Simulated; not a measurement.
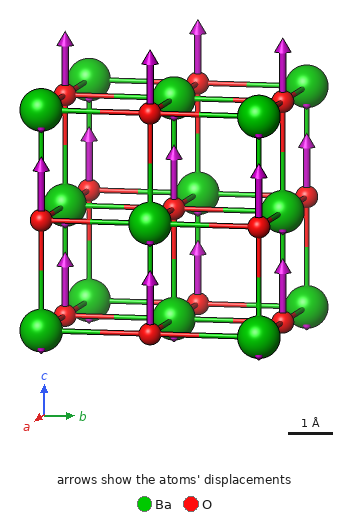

The lowest optical mode of solid BaO relaxed at 20 GPa, space group Fm-3m (No. 225), at the zone centre. Displacements are drawn as purple arrows; their common scale and sign are arbitrary. Style: ball-and-stick. Shown: the conventional cell (4 times the calculation's cell), slightly off an axis. Lengths and directions refer to the drawn axes.

Level of theory: DFT LDA, scalar-relativistic, plane waves, PAW.

Input
```yaml
crystal:
  lattice:
    - [0.0, 2.5748036766, 2.5748036766]
    - [2.5748036766, 0.0, 2.5748036766]
    - [2.5748036766, 2.5748036766, 0.0]
  atoms:
    - { symbol: Ba, position: [0.0, 0.0, 0.0] }
    - { symbol: O, position: [0.5, 0.5, 0.5] }
basis:
  ecutwfc: 420
kpoints:
  mp_grid: { grid: [10, 10, 10] }
hamiltonian:
  xc: lda
scf:
  occupations: { method: fixed }
output:
  eigenvalues: true
phonons:
  method: dfpt
  dielectric: true
  rigid_motions: translations
  eigenvectors: true
```

Launched with:
```bash
dft run input.yaml --threads 1 --pin off --max-ram 1228MiB --backend cpu --events-out ev --progress --plain --runs-dir out
```

Frequencies are those without the non-analytic (LO–TO) term.

Question: Is the structure stable against all modes at this point?

Answer: Yes: this softest mode has a real frequency, and so have all others here. That speaks for this wave vector alone: the rest of the zone isn't judged here. This is the T₁u mode (triply degenerate; one member of the set is drawn) at 147 cm⁻¹, the only optical level, infrared-active by symmetry. The O sublattice moves against the Ba sublattice, along c; it stretches short Ba–O bonds (2.57 Å); the kinetic energy is shared as O 90 %, Ba 10 %. Its infrared intensity is 44 (D/Å)²/amu for the set. The value is the transverse one; the longitudinal partner lies at 476 cm⁻¹.

The LDA phonon run behind this took 83 s of wall time on one thread of Arm Neoverse N1, with a peak memory of 0.53 GiB. The host was shared, and the program was a development build.
